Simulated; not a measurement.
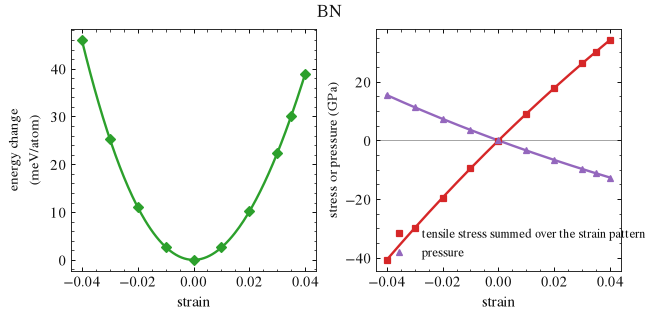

Plotted: energy change, tensile stress summed over the strain pattern and pressure against strain for BN, space group Fmm2 (No. 42).

Structure:
```yaml
crystal:
  lattice:
    - [0.00000, 3.33948, 2.16883]
    - [1.25384, 0.00000, 2.16883]
    - [1.25384, 3.33948, 0.00000]
  atoms:
    - { symbol: B, position: [0.00011, 0.00011, 0.99989] }
    - { symbol: N, position: [0.66659, 0.66659, 0.33341] }
```

Method: homogeneous strain of a crystal along one Voigt pattern with engineering shear, fractional coordinates fixed, by plane-wave density functional theory with PAW datasets, free energies less that of the undisturbed cell, pressure positive in compression; scalar-relativistic. Level: PBE with D3(BJ), no spin polarisation.

wave cutoff 420 eV; k mesh 12×12×12; occupations Gaussian; smearing width 0.05 eV; k shift (0, 0, 0) (mesh steps); start relaxed; strain pattern (1, -1, 0, 0, 0, 0) (xx yy zz yz xz xy with engineering shear).

Q: Is the given structure stable along this path?

A: Yes: the energy rises on both sides of the starting structure, which is therefore a minimum along this path.

Q: What does the tensile stress summed over the strain pattern do across the range?

A: It rises from −40.7 GPa at strain −0.040 to 34.3 GPa at 0.040, and changes sign near 0.000.

Q: How does the pressure vary with strain?

A: It falls from 15.5 GPa at strain −0.040 to −12.7 GPa at 0.040, and changes sign near 0.000.

Q: What does the calculation give for the slope of tensile stress?

A: 933 GPa.

Run times: 10 of the runs behind this (PBE+D3(BJ) single point; inputs of 2 atoms) took 4.9 to 6.3 s of wall time each (median 5.3 s), on one thread of Intel Xeon Platinum 8259CL (Skylake/Cascade Lake). Launch command: `dft run input.yaml --threads 1 --pin off --max-ram 2560MiB --backend cpu --events-out ev --progress --plain --runs-dir out`. The hosts were shared, and the program was a development build.
